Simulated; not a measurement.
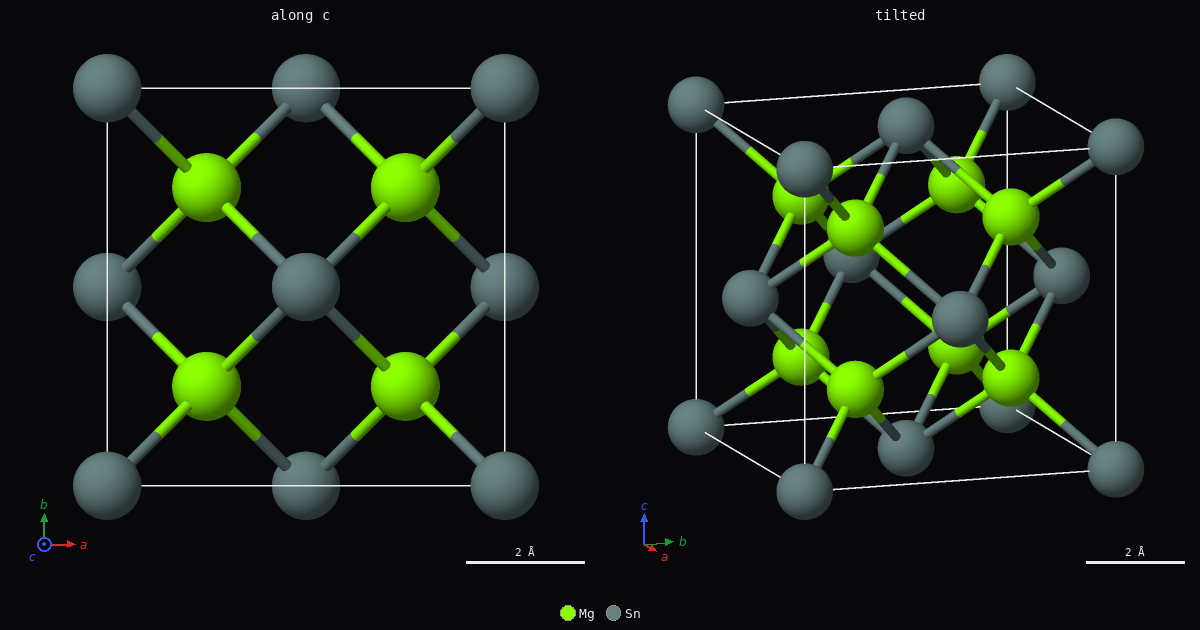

View along the c axis and slightly off an axis, drawn as a ball-and-stick model. The frame is the conventional unit cell; atoms at its boundary are shown with their periodic copies.

Mg2Sn, space group Fm-3m (No. 225), a = 6.76 Å, b = 6.76 Å, c = 6.76 Å, α = 90.00°, β = 90.00°, γ = 90.00°.

All computed values are from DFT r2SCAN, scalar-relativistic, plane waves, PAW. Settings: plane-wave cutoff 500 eV, k-points about 0.16 Å⁻¹ apart, Gaussian smearing of 0.05 eV, no spin polarisation.

Does it come out as a metal, or with a gap?

Answer. A semiconductor at this level, with a gap of 0.20 eV on the k-mesh (the true edges may lie between mesh points, so the gap can be somewhat smaller).

Would the cell expand or shrink if it could?

Answer. The computed pressure is 0.0 GPa, close to zero.

The cell started as a structure as deposited in the Crystallography Open Database. Earlier steps of the study, as a rule a relaxation of our own, may have changed the cell and positions, so they can lie some per cent off the listed ones. An electronic-structure calculation with the program was run on it.

The r2SCAN single point behind this (3 atoms in its input) took 5.5 s on 4 threads of Intel Xeon at 2.5 GHz (Skylake/Cascade Lake), with a peak memory of 0.63 GiB. Launch command: `dft run input.yaml --threads 4 --pin off --max-ram 9216MiB --backend cpu --events-out ev --progress --plain --runs-dir out`. The host was shared, so the time is rough. The program was a development build.
